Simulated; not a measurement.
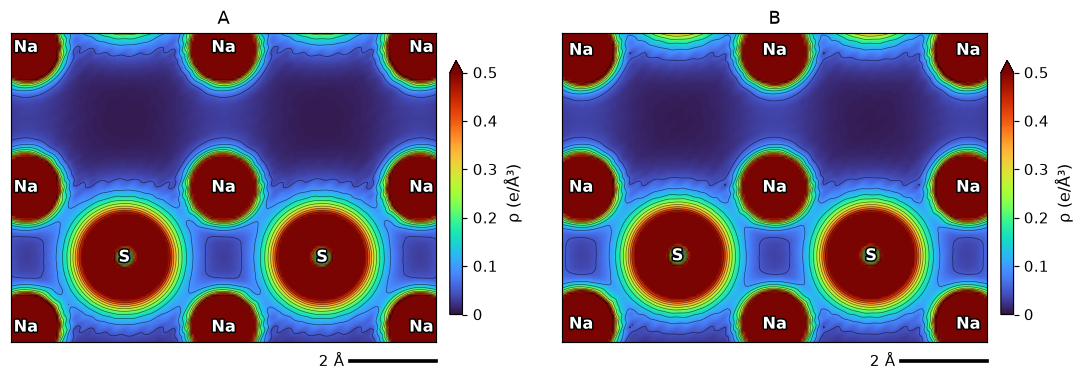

Na$_{2}$S. The valence charge density (pseudo) of two cells that differ in size, on the (101̄) plane of each (indices in the axes of the calculation cell), at one length scale and on one colour scale; one has 21.5 and the other 22.9 Å³ an atom.

Computed with DFT PBE, scalar-relativistic, plane waves, PAW.

Core electrons are frozen (PAW), and the valence fields are smoothed inside the atomic spheres.

The larger cell:

```yaml
crystal:
  lattice:
    - [0.00000, 3.25083, 3.25083]
    - [3.25083, 0.00000, 3.25083]
    - [3.25083, 3.25083, 0.00000]
  atoms:
    - { symbol: Na, position: [0.25000, 0.25000, 0.25000] }
    - { symbol: Na, position: [0.75000, 0.75000, 0.75000] }
    - { symbol: S, position: [0.00000, 0.00000, 0.00000] }
```

The smaller cell: a = 4.501 Å, b = 4.501 Å, c = 4.501 Å, α = 60.00°, β = 60.00°, γ = 60.00°.

Which panel shows the smaller cell, and what does the compression change?

Answer. Panel B is the smaller cell, by 6 % in volume. From the larger cell to the smaller, the shortest Na–S contact goes from 2.82 to 2.76 Å, and the density at its midpoint from 0.17 to 0.19 e/Å³; the pressure goes from 0.9 to 3.2 GPa; the Kohn–Sham gap goes from 2.5 eV to 2.8 eV.

Timing: of two timed runs behind this (PBE single point; inputs of 3 atoms), the shorter took 1.8 s of wall time and the longer 2.1 s, on one thread of AMD EPYC 7R43 (Zen 3). Launch command: `dft run input.yaml --threads 1 --pin off --max-ram 2560MiB --backend cpu --events-out ev --progress --plain --runs-dir out`. The hosts were shared, so the times are rough. The program was a development build.
